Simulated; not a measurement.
# Calculations on BeNi

### Relaxation

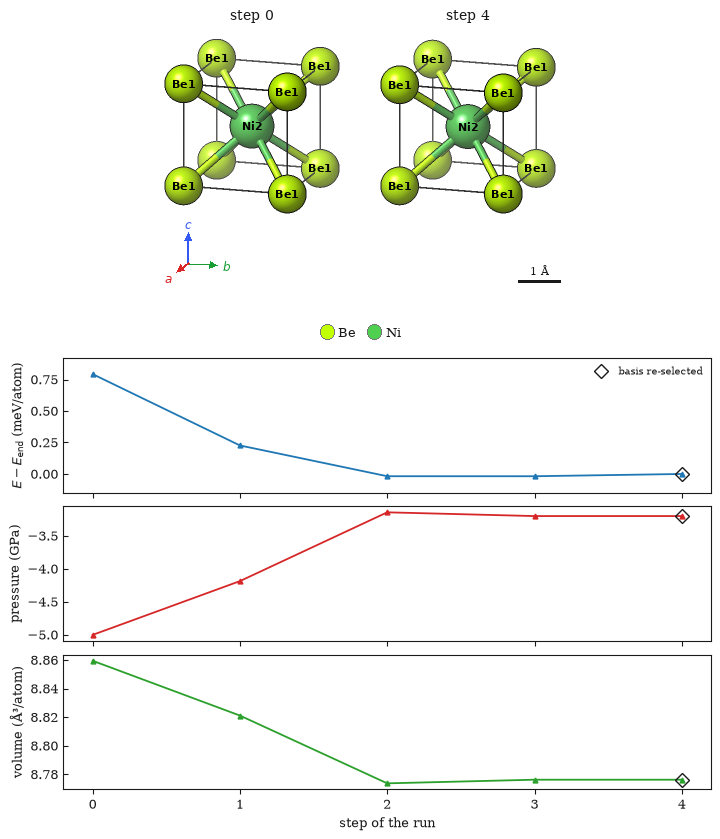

First and last geometry of a relaxation of solid BeNi (set up in P4/mmm), with the history of the run. A ball-and-stick model of the cell of the calculation, seen slightly off an axis.

Case: biaxial strain in the a-b plane of +2.0 %; c and atoms relaxed.

All numbers below come from DFT PBEsol, scalar-relativistic, plane waves, PAW. Settings: plane-wave cutoff 420 eV; k-point mesh 16 × 16 × 16; occupations gaussian; smearing width 0.1 eV; no spin polarisation; cell relaxed at fixed a, b, gamma; force threshold 0.008 eV/Å; at most 40 steps.

Question: Read the history and describe the run.

Answer: It converged. The energy falls by 0.8 meV per atom in 3 accepted moves (4 points after the start). All forces vanish by symmetry, so only the cell relaxes. The pressure goes from −5.00 to −3.20 GPa. The SCF was repeated once at an unchanged geometry on a basis and grid sized afresh for the cell, which shifted the energy by less than 0.05 meV per atom at most. No atom moves by more than 0.005 Å relative to the cell. Cell: a = b unchanged at 2.635 Å, c 2.552 → 2.528 Å (−0.9 %). Volume −0.9 %. Some distances before and after: Ni2–Ni2 2.552 → 2.528 Å, Be1–Ni2 2.258 → 2.252 Å. The space group stays P4/mmm (No. 123).

```
step  E − E(0), meV/atom  pressure, GPa  volume, Å³/atom                      note
   0                0.00          -5.00            8.859                          
   1               -0.57          -4.19            8.821                          
   2               -0.81          -3.14            8.774                          
   3               -0.81          -3.20            8.776                          
   4               -0.79          -3.20            8.776  same geometry, new basis
```

### Relaxation

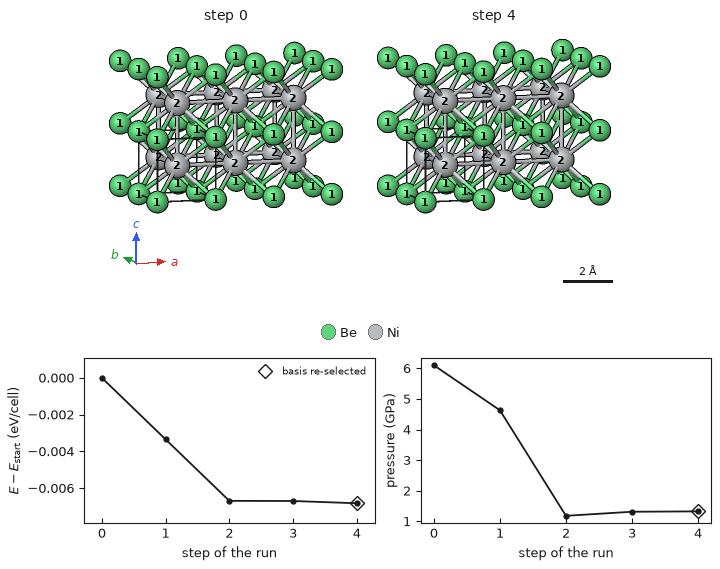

First and last geometry of a relaxation of solid BeNi (set up in P4/mmm), with the history of the run. The picture is a ball-and-stick view of the cell of the calculation, repeated 3 × 2 × 2 with one cell outlined, seen slightly off an axis.

Case: biaxial strain in the a-b plane of -2.0 %; c and atoms relaxed.

Level of theory: DFT PBEsol, scalar-relativistic, plane waves, PAW.

Input
```yaml
crystal:
  lattice:
    - [2.531551082, 0.0, 0.0]
    - [0.0, 2.531551082, 0.0]
    - [0.0, 0.0, 2.6142139745]
  atoms:
    - { symbol: Be, position: [0.0, 0.0, 0.0] }
    - { symbol: Ni, position: [0.5, 0.5, 0.5] }
basis:
  ecutwfc: 420
kpoints:
  mp_grid: { grid: [16, 16, 16] }
hamiltonian:
  xc: pbesol
scf:
  occupations: { method: gaussian, width: 0.1 }
output:
  forces: true
  stress: true
  eigenvalues: true
relax:
  adjacent_minimum: "off"
  f_tol: 0.008
  max_steps: 40
  cell: { stress_tol: 0.05, fix: [a, b, gamma] }
```

Question: Did the run converge, and what did it change?

Answer: It converged. Over 3 accepted moves (4 points after the start) the energy falls by 6.8 meV per cell of the calculation. All forces vanish by symmetry, so only the cell relaxes. The pressure goes from 6.10 to 1.33 GPa. The SCF was repeated once at an unchanged geometry on a basis and grid sized afresh for the cell, which shifted the energy by 0.1 meV per cell of the calculation at most. The atoms keep their places relative to the cell (all moves are under 0.005 Å). The drawn cell changes as follows: a = b unchanged at 2.532 Å, c 2.614 → 2.676 Å (+2.4 %); the volume changes by +2.4 %. Some distances before and after: Ni2–Ni2 2.614 → 2.676 Å, Be1–Ni2 2.217 → 2.235 Å. The space group stays P4/mmm (No. 123). The run took about 17 core-seconds on a shared host.

```csv
step,"E − E(0), meV/atom","pressure, GPa","volume, Å³/atom",note
0,0.00,6.10,8.377,
1,-1.67,4.63,8.435,
2,-3.35,1.18,8.582,
3,-3.35,1.31,8.576,
4,-3.41,1.33,8.576,"same geometry, new basis"
```

### Series

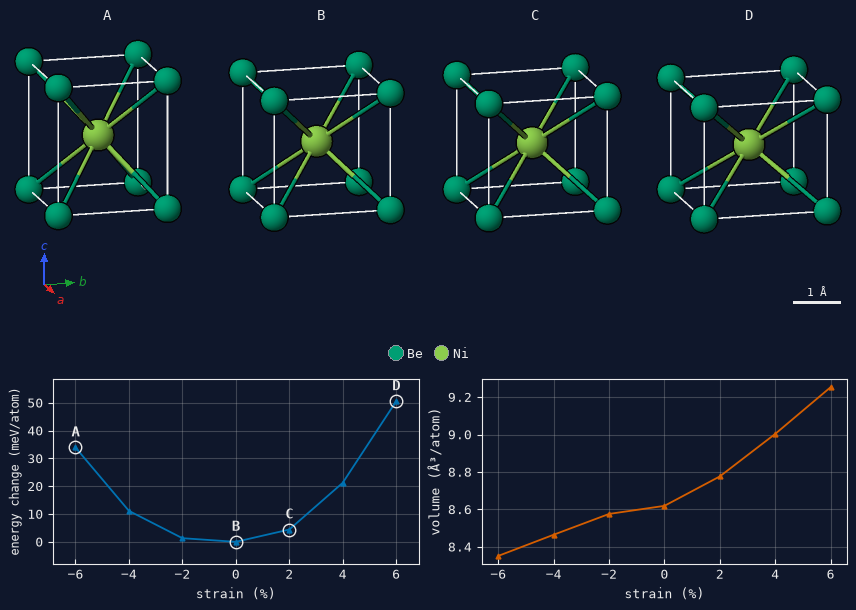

Members of a series of calculations on a crystal of BeNi (set up in Pm-3m), marked on the first curve. The picture is a ball-and-stick view of the cell of the calculation, seen slightly off an axis.

Level of theory: DFT PBEsol, scalar-relativistic, plane waves, PAW. Set-up: plane-wave cutoff 420 eV; k-point mesh 16 × 16 × 16; occupations gaussian; smearing width 0.1 eV; no spin polarisation.

Describe the series.

Answer. Biaxial strain in the a–b plane, c and atoms relaxed. A (strain −6.0 %): energy change 33.9 meV/atom, volume 8.35 Å³ per atom. B (strain 0.0 %): energy change 0.0 meV/atom, volume 8.62 Å³ per atom. C (strain 2.0 %): energy change 4.4 meV/atom, volume 8.78 Å³ per atom. D (strain 6.0 %): energy change 50.6 meV/atom, volume 9.25 Å³ per atom. The rest compares A with D. The drawn cell changes as follows: a = b 2.428 → 2.738 Å (+12.8 %), c 2.833 → 2.468 Å (−12.9 %); the volume changes by +10.8 %. Among the bonded contacts that change: Ni–Ni 2.833 → 2.468 Å, Ni–Ni 2.428 → 2.738 Å, Be–Ni 2.226 → 2.296 Å.
